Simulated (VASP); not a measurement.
## HgSe: 7 runs along one coordinate

System: HgSe (F-43m, 2 atoms in the cell).
Method: Kohn-Sham DFT of a periodic cell, PBEsol, VASP PAW PBE potentials, recommended, no spin polarisation (VASP 6.6.1).

The 7 runs differ only in the geometry, by an even scaling of the cell at fixed fractional positions. The structure derives from an entry of the Crystallography Open Database.

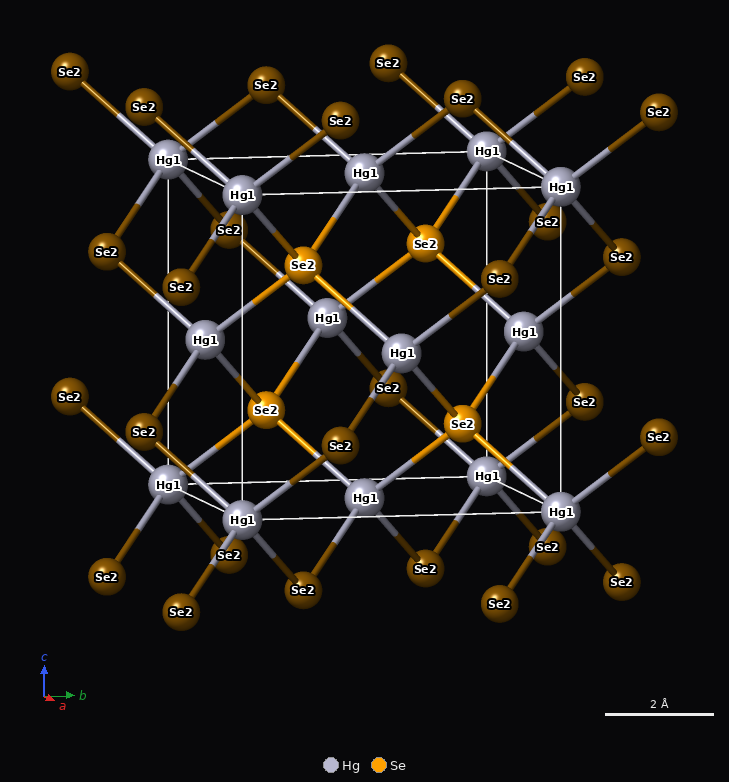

Figure 1. The structure of run 4 (ball-and-stick view of the cell 4 times as large as that of the calculation, set on its symmetry axes, seen slightly off an axis; neighbours outside the cell are drawn fainter; atoms are numbered from 1 in the order of the input).

### INCAR of run 4
```
SYSTEM = HgSe
ALGO = Normal
EDIFF = 1E-7
ENCUT = 520
GGA = PS
ISIF = 2
ISMEAR = -1
LASPH = .True.
LCHARG = .True.
LELF = .True.
LREAL = .False.
LVHAR = .True.
LWAVE = .False.
NBANDS = 16
NELM = 60
PREC = Accurate
SIGMA = 0.05
```

### KPOINTS of run 4
```
k-points
0
Gamma
  8 8 8
  0 0 0
```

### POSCAR of run 4
```
HgSe
1.0
    0.0000000000      3.0390000000      3.0390000000
    3.0390000000      0.0000000000      3.0390000000
    3.0390000000      3.0390000000      0.0000000000
Hg Se
1 1
Direct
    0.0000000000      0.0000000000      0.0000000000
    0.7500000000      0.7500000000      0.7500000000
```

Command:
```bash
cat potpaw_PBE.64/Hg/POTCAR potpaw_PBE.64/Se/POTCAR > POTCAR
mpirun -np 1 vasp_std > vasp.out
```

Run 5 has the same physical settings and fractional positions; its lattice vectors (Å) are:
```
   0.000000    3.059126    3.059126
   3.059126    0.000000    3.059126
   3.059126    3.059126    0.000000
```

### Results, with one run withheld

```tsv
run	volume per atom (Å³)	free energy per atom, from the lowest run given (meV)	pressure (GPa)
1	26.383	46.76	6.19
2	26.944	27.78	4.56
3	27.505	14.16	3.11
4	28.067	5.33	1.82
5	28.628	?	?
6	29.189	0.00	−0.34
7	29.751	2.60	−1.24
```

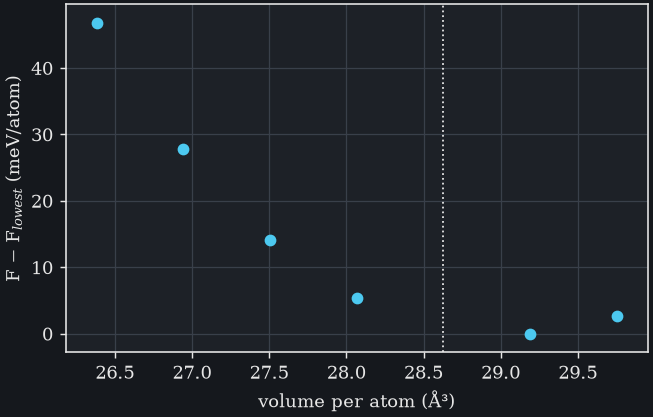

Figure 2. Free energy per atom of the runs given; the dotted line marks run 5.

What should run 5 give?

A cubic polynomial in V^(−2/3) (the Birch–Murnaghan form), fitted to the 6 runs given, misses them by at most 0.01 meV per atom. With x = V^(−2/3) − 0.10863 Å⁻², it reads F = 7.0674 + 5263 x + 9.7286e+05 x² + 4.5428e+06 x³ (meV per atom). At run 5 it gives 0.77 meV per atom, and the run itself gives 0.77. The slope of the fit gives a pressure −dF/dV of 0.74 GPa there, and the run prints 0.68 GPa. The two needn't agree exactly: the fit is approximate, and the printed stress carries an error of its own. The fit has its minimum at 29.029 Å³ per atom, where V d²F/dV² gives 51.4 GPa: the bulk modulus at this level, since symmetry fixes the shape and the positions.

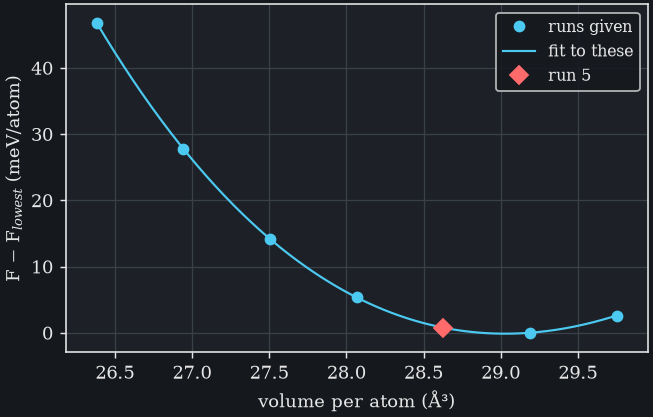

Figure 3. The fit and the withheld run.

### OSZICAR and lines of OUTCAR (run 5)
```
N       E                     dE             d eps       ncg     rms          rms(c)
DAV:   1     0.103905775890E+03    0.10391E+03   -0.84800E+03   960   0.997E+02
DAV:   2    -0.130025533632E+01   -0.10521E+03   -0.97796E+02  1104   0.235E+02
DAV:   3    -0.510481989507E+01   -0.38046E+01   -0.37928E+01  1128   0.451E+01
DAV:   4    -0.512050875632E+01   -0.15689E-01   -0.15688E-01  1128   0.292E+00
DAV:   5    -0.512059518354E+01   -0.86427E-04   -0.86427E-04  1144   0.193E-01    0.755E+00
DAV:   6    -0.482366961497E+01    0.29693E+00   -0.50318E-01  1352   0.103E+01    0.596E+00
DAV:   7    -0.481037380936E+01    0.13296E-01   -0.11035E-01  1024   0.241E+00    0.270E+00
DAV:   8    -0.480802087393E+01    0.23529E-02   -0.14200E-02  1088   0.145E+00    0.183E-01
DAV:   9    -0.480777556459E+01    0.24531E-03   -0.13505E-03  1136   0.527E-01    0.584E-02
DAV:  10    -0.480777279886E+01    0.27657E-05   -0.11721E-04  1128   0.119E-01    0.297E-02
DAV:  11    -0.480778115788E+01   -0.83590E-05   -0.46866E-05  1176   0.808E-02    0.286E-02
DAV:  12    -0.480777843479E+01    0.27231E-05   -0.98223E-06  1168   0.431E-02    0.761E-03
DAV:  13    -0.480777843242E+01    0.23663E-08   -0.63237E-07  1056   0.499E-03
   1 F= -.48077784E+01 E0= -.48074724E+01  d E =-.612008E-03
[... from OUTCAR:]
  free energy    TOTEN  =        -4.80777843 eV
  energy without entropy =       -4.80716642  energy(sigma->0) =       -4.80747243
 E-fermi :   1.4988     XC(G=0):  -9.1729     alpha+bet : -6.4801
  free  energy   TOTEN  =        -4.8077784324 eV
  energy  without entropy=       -4.8071664239  energy(sigma->0) =       -4.80747243
```

Notes: Spin–orbit coupling is left out, which matters for Hg.

Wall times with 2 atoms in the input: PBEsol equation of state (6 runs), 10 to 17 s each; PBEsol single point, 11 s. They ran on one MPI rank of Intel Xeon Platinum 8488C (Sapphire Rapids). Each time covers all that its run computed. The hosts were shared with other jobs.
